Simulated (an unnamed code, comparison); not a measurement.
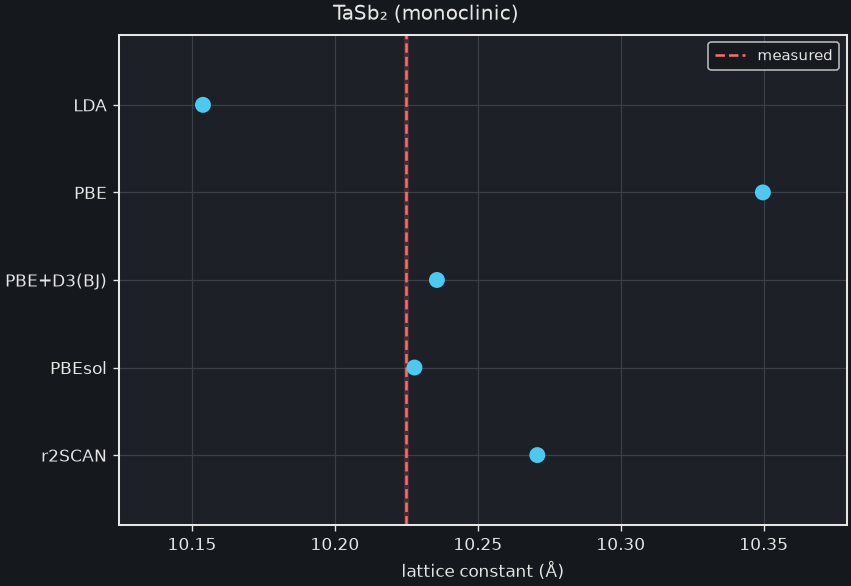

The picture above shows the lattice constant a (C2/m, standard setting) by several levels of theory beside the measured value for TaSb₂ (monoclinic), space group C2/m (No. 12).

Computed with the unnamed code: density functional and related methods for the ideal system with static nuclei, beside a published experiment.

The measurement: powder XRD; iodine vapour transport grown.

Settings: LDA: 420 eV, k mesh 10×10×6, own relaxed cell; PBE: 420 eV, k mesh 10×10×6, own relaxed cell; PBE+D3(BJ): 420 eV, k mesh 10×10×6, own relaxed cell; PBEsol: 420 eV, k mesh 10×10×6, own relaxed cell; r2SCAN: 500 eV, k mesh 10×10×6, own relaxed cell.

Question: What is the measured value?

Answer: The measured value is 10.225 ± 0.001 Å.

Question: Which level comes nearest, and how far is each from the measurement?

Answer: Nearest: PBEsol. From nearest to farthest: PBEsol 10.23 (under 0.05 % off); PBE+D3(BJ) 10.24 (+0.1 %); r2SCAN 10.27 (+0.4 %); LDA 10.15 (−0.7 %); PBE 10.35 (+1.2 %) (values in Å).

Caveats: about the measurement and the calculation: same cell length in the same C2/m setting; measured presumably near room temperature, computed with static nuclei.

Notes kept with the whole set of runs made for this paper; some concern runs or levels that aren't shown here:
- Cells, moduli and phonons were computed without spin-orbit coupling.

The computed values:

| source | lattice constant (Å) |
| --- | --- |
| LDA | 10.15 |
| PBE | 10.35 |
| PBE+D3(BJ) | 10.24 |
| PBEsol | 10.23 |
| r2SCAN | 10.27 |
| measured | 10.22 |

Wall-clock times with 6 atoms in the input, where recorded: PBE single point, 5 s; PBE+D3(BJ) cell relaxation, 85 s; LDA cell relaxation, 96 s; PBEsol cell relaxation, 98 s; PBE cell relaxation, 1.7 min; r2SCAN cell relaxation, 3 min. They ran on 4 threads of Arm Neoverse V1 or Arm Neoverse V2. This isn't a like-for-like benchmark. The hosts were shared, so the times are rough. The unnamed code was a development build.
